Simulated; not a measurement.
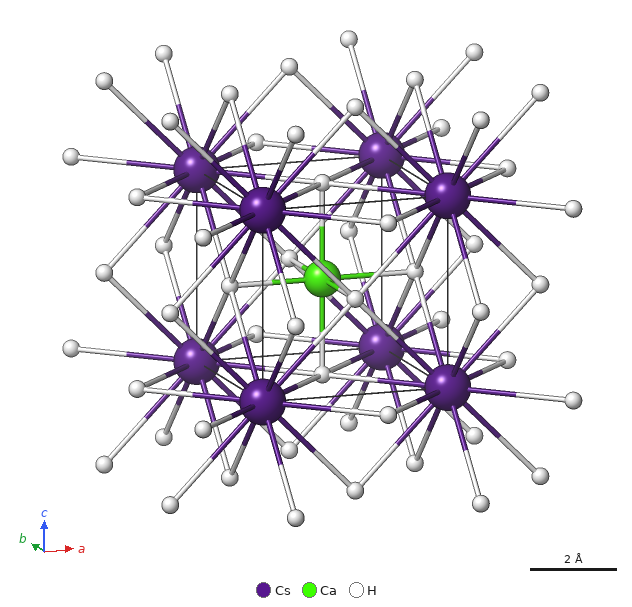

The image is a ball-and-stick drawing of a crystal, viewed slightly off an axis. The wireframe shows the conventional unit cell. A few atoms beyond the faces are included. Cell: a = 4.621 Å, b = 4.621 Å, c = 4.621 Å, α = 90.00°, β = 90.00°, γ = 90.00°.

- This is CsCaH₃.
- It is primitive cubic, space group Pm-3m (No. 221).
- The structure is of the kind named cubic perovskite.
- Cell content 1 Cs, 1 Ca, 3 H; Z = 1.
- Cs is linked to twelve H in a cuboctahedral arrangement at about 3.3 Å. Around each Ca lie six H in an octahedral arrangement at about 2.3 Å. Each H has four Cs and two Ca in a distorted octahedral arrangement (about 3.3 Å to Cs, 2.3 Å to Ca).
- The bonds build a three-dimensional framework.

The initial geometry was a structure listed in the Materials Project. Earlier steps of the study may have refined or changed the cell and positions. It went into a calculation with the program.

The LDA single point behind this (5 atoms in its input) needed 1.2 s of wall time on one thread (processor not recorded). The program was a development build.
